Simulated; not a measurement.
A series of calculations on GaP

Part 1: Relaxation

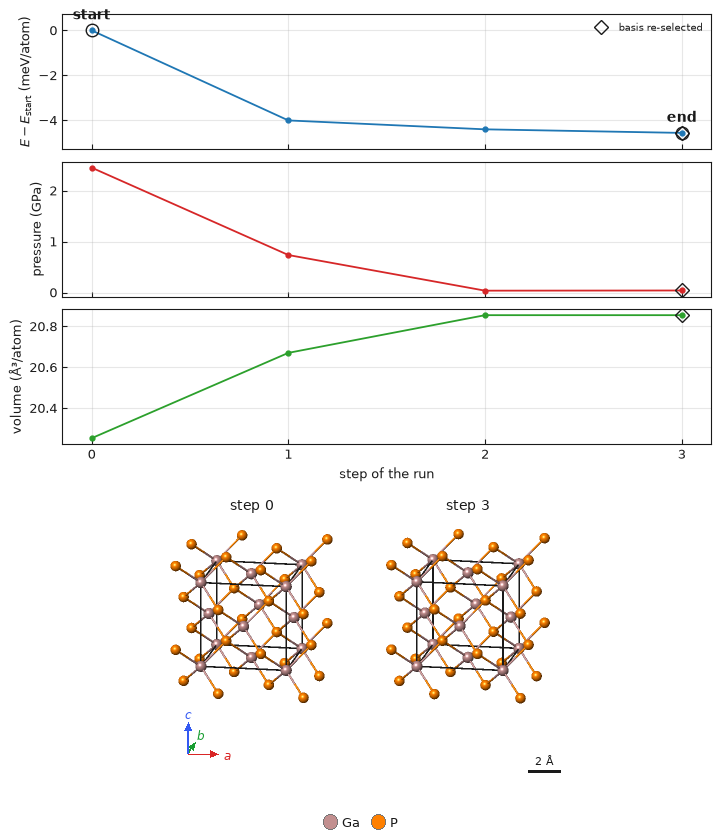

First and last geometry of a relaxation of solid GaP (set up in F-43m), with the history of the run. Style: ball-and-stick. Shown: the conventional cell (4 times the calculation's cell), slightly off an axis. Lengths and directions refer to the drawn axes.

Theory: DFT PBE, scalar-relativistic, plane waves, PAW. Set-up: plane-wave cutoff 420 eV; k-point mesh 8 × 8 × 8; occupations gaussian; smearing width 0.02 eV; no spin polarisation; cell and atoms relaxed; force threshold 0.005 eV/Å; at most 80 steps.

What do the curves and the structures tell?

Answer. It converged. The energy falls by 4.6 meV per atom in 2 accepted moves (3 points after the start). All forces vanish by symmetry, so only the cell relaxes. Pressure: 2.45 GPa at the start and 0.04 GPa at the end. The SCF was repeated once at an unchanged geometry on a basis and grid sized afresh for the cell, which shifted the energy by 0.2 meV per atom at most. No atom moves by more than 0.005 Å relative to the cell. Cell: a = b = c 5.452 → 5.505 Å (+1.0 %). Volume +3.0 %. Among the contacts that change: Ga–P 2.361 → 2.384 Å. The space group stays F-43m (No. 216). Cost: 0.68 s on 8 threads of AMD EPYC 9R45 96-Core Processor (Zen 5) (shared host), peak memory 0.42 GiB.

```tsv
step	E − E(0), meV/atom	pressure, GPa	volume, Å³/atom	note
0	0.00	2.45	20.253	
1	-4.01	0.74	20.670	
2	-4.40	0.04	20.855	
3	-4.56	0.04	20.855	same geometry, new basis
```

Part 2: Relaxation

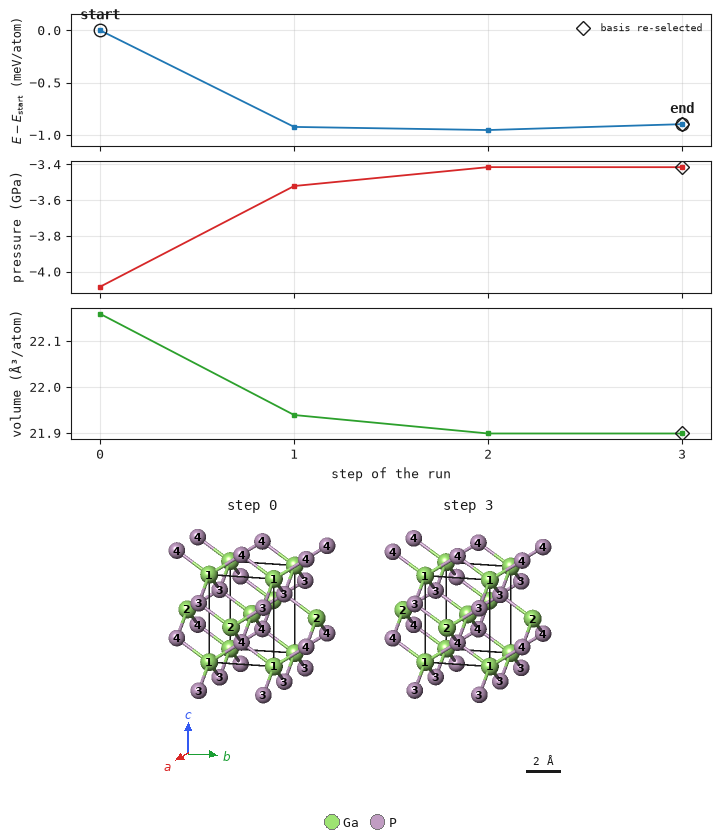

First and last geometry of a relaxation of solid GaP (set up in I-4m2), with the history of the run. The picture is a ball-and-stick view of the cell of the calculation, seen slightly off an axis.

Case: biaxial strain in the a-b plane of +4.5 %; c and atoms relaxed.

All numbers below come from an electronic-structure code, DFT PBE, scalar-relativistic, plane waves, PAW. Settings: plane-wave cutoff 420 eV; k-point mesh 8 × 8 × 6; occupations gaussian; smearing width 0.02 eV; no spin polarisation; cell relaxed at fixed a, b, gamma; force threshold 0.008 eV/Å; at most 40 steps.

What do the curves and the structures tell?

It converged. Over 2 accepted moves (3 points after the start) the energy falls by 0.9 meV per atom. All forces vanish by symmetry, so only the cell relaxes. Pressure: −4.08 GPa at the start and −3.42 GPa at the end. At 1 point the geometry stayed and the basis and grid were re-selected for the new cell (energy shift of 0.1 meV per atom at most each time). No atom moves by more than 0.005 Å relative to the cell. The drawn cell changes as follows: a = b unchanged at 4.068 Å, c 5.356 → 5.294 Å (−1.2 %); the volume changes by −1.2 %. Near-neighbour distances that change, for instance: Ga1–P3 2.435 → 2.427 Å.

Part 3: A change

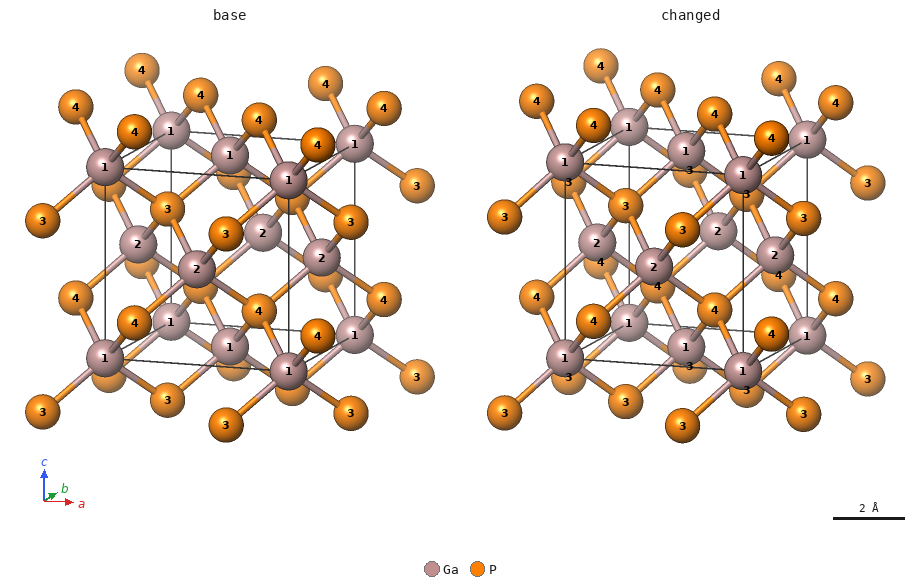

Left: solid GaP (set up in F-43m). Right: the same structure after one change, at the same scale. Style: ball-and-stick. Shown: the conventional cell (2 times the calculation's cell), slightly off an axis. Lengths and directions refer to the drawn axes.

These are results of DFT PBE, scalar-relativistic, plane waves, PAW, not measurements. Set-up: plane-wave cutoff 420 eV; k-point mesh 8 × 8 × 6; occupations gaussian; smearing width 0.02 eV; no spin polarisation.

**What was changed?**

Biaxial strain in the a–b plane, −3.0 %, is applied. The c axis and the atoms are relaxed.

**What does the change do?**

Energy change: +17.1 meV per atom. The pressure goes from 0.0 to 3.0 GPa. The principal stresses (compression positive) are 0.0 GPa along c and 4.5 GPa across it. The drawn cell changes as follows: a = b 5.505 → 5.340 Å (−3.0 %), c 5.505 → 5.643 Å (+2.5 %); the volume changes by −3.6 %. No atom moves by more than 0.005 Å relative to the cell. Some distances before and after: Ga–P 2.384 → 2.357 Å. The space group (tolerance 0.01 Å) goes from F-43m (No. 216) to I-4m2 (No. 119).
